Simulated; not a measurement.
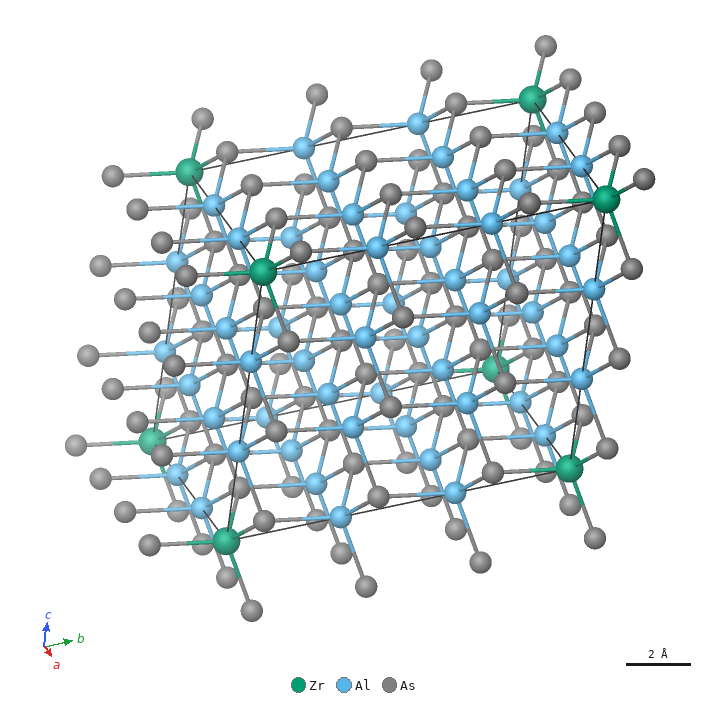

The figure gives a ball-and-stick picture of the atoms, viewed slightly off an axis. Atoms at the boundary of the simulation cell (the box) are drawn once for each face, edge or corner they touch. A few atoms beyond the faces are included.

A stick is drawn for Al–As up to 3.09 Å, As–Zr up to 3.09 Å (cut-off distances).

The composition is ZrAl₂₆As₂₇.

**Give the coordination environment of Al.**

Each Al has four As in a tetrahedral arrangement at about 2.5 Å.

**Describe the environment of the Zr atoms.**

Four As in a tetrahedral arrangement at about 2.5 Å.

**Does the bonding give isolated units, chains, sheets or a framework?**

The bonds build a three-dimensional framework.

Its origin is a structure as deposited in the Crystallography Open Database, repeated into a supercell with a point defect put in. Earlier steps of the study may have refined or changed the cell and positions. The program was used for an electronic-structure calculation on it.

At this level of theory the cell isn't at rest (force components up to 1.0 eV/Å), so its distances can differ from those at equilibrium, the more so the softer the solid.

Timing: a run of the calculation behind this (54 atoms in its input) took 54 s of wall time on 4 threads of Arm Neoverse V1, with a peak memory of 5 GiB. Command: `dft run input.yaml --threads 4 --pin off --max-ram 8192MiB --backend cpu --events-out ev --progress --plain --runs-dir out`. The host was shared, so the time is rough. The program was a development build.
